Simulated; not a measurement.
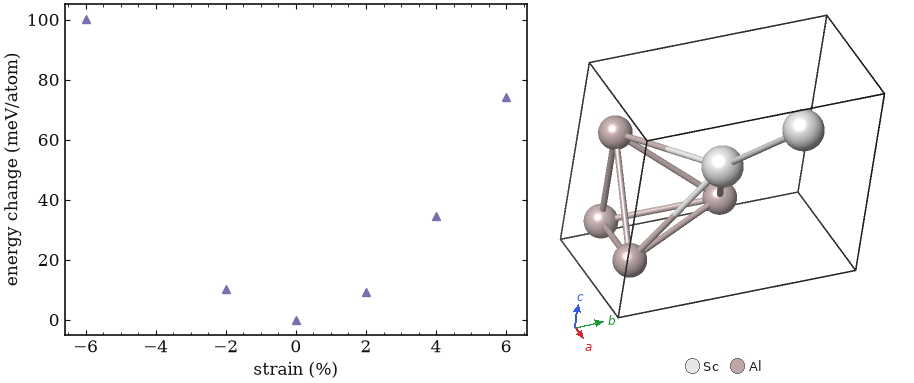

Plotted: energy change against strain for ScAl₂, space group Fd-3m (No. 227). The cell is drawn beside the plot.

Cell as given: a = 5.342 Å, b = 5.342 Å, c = 5.342 Å, α = 60.00°, β = 60.00°, γ = 60.00°; 6 atoms.

Calculation: energy, stress and cell of a relaxed crystal along a series of strains, atoms and what the cell freedom names relaxed within the symmetry; plane waves with PAW datasets, Γ-centred k mesh; energies extrapolated to zero smearing. Level: r2SCAN, no spin polarisation.

| setting | value |
| --- | --- |
| wave cutoff | 500 eV |
| k mesh | 8×8×8 |
| occupations | Gaussian |
| smearing width | 0.1 eV |
| strain kind | biaxial in the ab plane |
| cell freedom | length and tilt of c free |

The point at strain −4 % is left out of the plot. What does the calculation give there?

```json
{"strain (%)": "-4", "energy change (meV/atom)": "42"}
```

Wall-clock times with 6 atoms in the input: r2SCAN single point, 17 s; r2SCAN cell relaxation (6 runs), 2 to 2.6 min each. They ran on one thread of AMD EPYC 7R43 (Zen 3). Each time covers all that its run computed. The hosts were shared, and the program was a development build.
